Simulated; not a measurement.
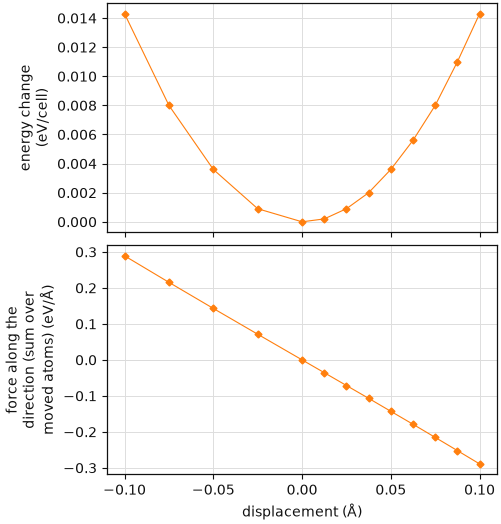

The figure shows the energy change and force along the direction (sum over moved atoms) against displacement for MgS, space group Fm-3m (No. 225).

Structure:
```yaml
crystal:
  lattice:
    - [0.00000, 2.60165, 2.60165]
    - [2.60165, 0.00000, 2.60165]
    - [2.60165, 2.60165, 0.00000]
  atoms:
    - { symbol: Mg, position: [0.00000, 0.00000, 0.00000] }
    - { symbol: S, position: [0.50000, 0.50000, 0.50000] }
```

How it was computed, with an electronic-structure code: all atoms of one element of a crystal moved along a line, all else fixed, by plane-wave density functional theory with PAW datasets, free energies less that of the undisturbed cell; scalar-relativistic. Level: r2SCAN, no spin polarisation.

```csv
setting,value
wave cutoff,500 eV
k mesh,8×8×8
occupations,Gaussian
smearing width,0.05 eV
k shift,"(0, 0, 0) (mesh steps)"
start,as given
moved element,Mg
direction,"(0.7071, 0.7071, 0) (Cartesian unit vector)"
```

The points at displacement −0.075, −0.025, 0.05 and 0.1 follow from computed ones by symmetry.

At which displacement is the energy change least?

The lowest computed point is at displacement 0.0000 Å (0.0000 eV/cell).

Read off the course of the force along the direction (sum over moved atoms).

It falls from 0.2892 eV/Å at displacement −0.1000 Å to −0.2892 eV/Å at 0.1000 Å, and changes sign near 0.000 Å.

Caveats: reference crystal is not relaxed.

Cost: 9 of the runs behind this (r2SCAN single point; inputs of 2 atoms) needed 1.5 to 4.8 s of wall time each (median 4.5 s), on one thread (processor not recorded). The program was a development build.
